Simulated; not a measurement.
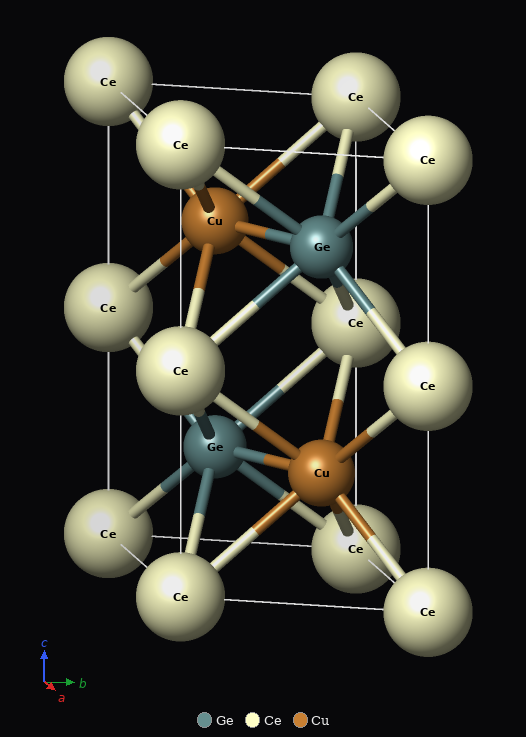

This ball-and-stick model is shown slightly off an axis. The outline marks the simulation cell.

```yaml
crystal:
  lattice:
    - [2.13856, 3.70410, 0.00000]
    - [-2.13856, 3.70410, 0.00000]
    - [0.00000, 0.00000, 7.86360]
  atoms:
    - { symbol: Ge, position: [0.33330, 0.33340, 0.25000] }
    - { symbol: Ge, position: [0.66660, 0.66670, 0.75000] }
    - { symbol: Ce, position: [0.00000, 0.00000, 0.00000] }
    - { symbol: Ce, position: [0.00000, 0.00000, 0.50000] }
    - { symbol: Cu, position: [0.33330, 0.33340, 0.75000] }
    - { symbol: Cu, position: [0.66660, 0.66670, 0.25000] }
```

The numbers come from DFT, PAW plane waves, PBE, using a basis cut at 420 eV, Brillouin-zone sampling on a 6×6×3 mesh, Fermi-Dirac smearing of 0.1 eV, no spin polarisation (a spin-restricted run, not always the ground state).

State the Bader charges by element.

Ce +1.39 e; Cu -0.43 e; Ge -0.96 e.

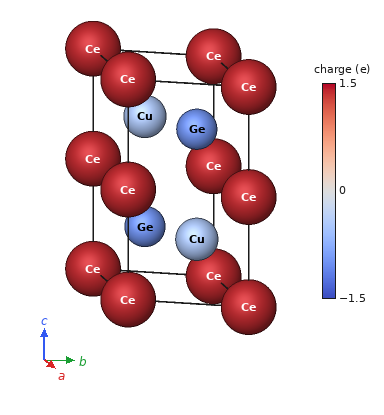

The atoms coloured by those charges.

Where the cell comes from: a structure as deposited in the Crystallography Open Database, scaled to 99.0 % of the listed volume. No relaxation was applied. It was the input of a calculation with the program.

Run time: the run behind this (6 atoms in its input) took 74 s on one thread (processor not recorded). The program was a development build.
